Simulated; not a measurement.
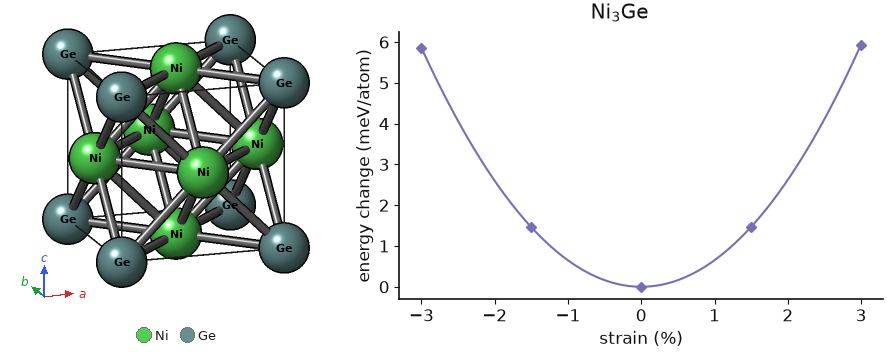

The plot gives the computed energy change against strain for Ni₃Ge, space group Pm-3m (No. 221). The cell is drawn beside the plot.

Structure:
```xyz
4
Lattice="3.5326 0.0000 0.0000 0.0000 3.5326 0.0000 0.0000 0.0000 3.5326" Properties=species:S:1:pos:R:3 pbc="T T T"
Ni    1.7663    0.0000    1.7663
Ni    0.0000    1.7663    1.7663
Ni    1.7663    1.7663    0.0000
Ge    0.0000    0.0000    0.0000
```

Method: energy, stress and cell of a relaxed crystal along a series of strains, atoms and what the cell freedom names relaxed within the symmetry; stress is positive in compression; plane waves with PAW datasets, Γ-centred k mesh; energies extrapolated to zero smearing. Level: r2SCAN, no spin polarisation.

```tsv
setting	value
wave cutoff	500 eV
k mesh	14×14×14
occupations	Gaussian
smearing width	0.1 eV
strain kind	uniaxial along a
cell freedom	lengths b and c free, angles held
```

From this curve and the settings, what does the calculation give for the volume change, c/a and stress xx at the same points?

The volume change rises from −0.80 % at strain −3.0 % to 1.03 % at 3.0 %. The c/a falls from 1.0425 at strain −3.0 % to 0.9615 at 3.0 %. The stress xx falls from 5.68 GPa at strain −3.0 % to −6.02 GPa at 3.0 %, and changes sign near 0.0 %.

| strain (%) | volume change (%) | c/a | stress xx (GPa) |
| --- | --- | --- | --- |
| −3.0 | −0.80 | 1.0425 | 5.68 |
| −1.5 | −0.43 | 1.0207 | 2.89 |
| 0.0 | 0.00 | 1.0000 | 0.00 |
| 1.5 | 0.48 | 0.9803 | −2.97 |
| 3.0 | 1.03 | 0.9615 | −6.02 |

Note: no spin polarisation, a magnetic state may lie lower.

Wall-clock times with 4 atoms in the input: r2SCAN single point, 13 s on one thread of Intel Xeon 6975P-C (Granite Rapids); r2SCAN cell relaxation (4 runs), 4.9 to 7.4 min each on one thread of Arm Neoverse V2. Launch command: `dft run input.yaml --threads 1 --pin off --max-ram 2560MiB --backend cpu --events-out ev --progress --plain --runs-dir out`. This isn't a like-for-like benchmark. The hosts were shared with other jobs. The program was a development build.
